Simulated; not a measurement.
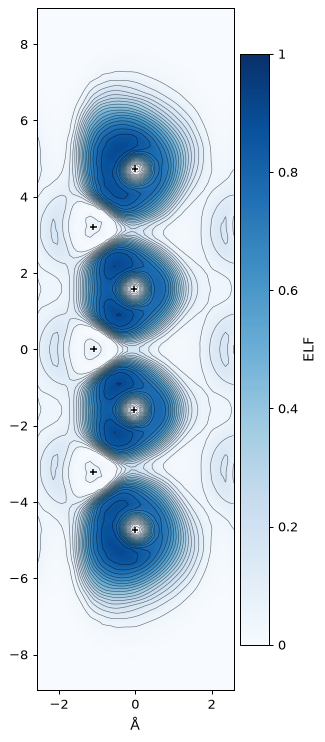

The ELF on a plane through atoms (crosses mark nuclei in the plane).

All numbers below come from DFT PBE, scalar-relativistic, plane waves, PAW.

Candidates:
A. AlP, a = 3.89 Å, b = 3.89 Å, c = 6.38 Å, α = 90.00°, β = 90.00°, γ = 120.00°. Space group P6₃mc; a cell that goes back to a database of computed crystals (as listed there, or changed since), not necessarily the ambient phase.
B. Cu (slab), a = 2.57 Å, b = 2.57 Å, c = 29.68 Å, α = 90.00°, β = 90.00°, γ = 120.00°. Computed without spin polarisation.
C. Al3Ga4N7 (slab), a = 3.17 Å, b = 4.46 Å, c = 24.50 Å, α = 90.00°, β = 90.00°, γ = 90.00°. 

> Which system is this?

Candidate C: Al3Ga4N7 on the (100) plane of the calculation cell, a cut from vacuum to vacuum, which holds N and Al. Al–N (1.88 Å): the ELF peaks at about 0.85 between the atoms; a polar covalent bond. Al–N (1.94 Å): the ELF peaks at about 0.90 between the atoms: a shared but strongly polarised pair.

Wall time of the runs: PBE cell relaxation (4 atoms), 10 s on 2 threads of Arm Neoverse V1; PBE relaxation (2 runs, 8 to 14 atoms), 3.9 to 6.3 min each on one thread of Intel Xeon at 2.7 GHz. Each time covers all that its run computed. The hosts were shared with other jobs. The program was a development build.
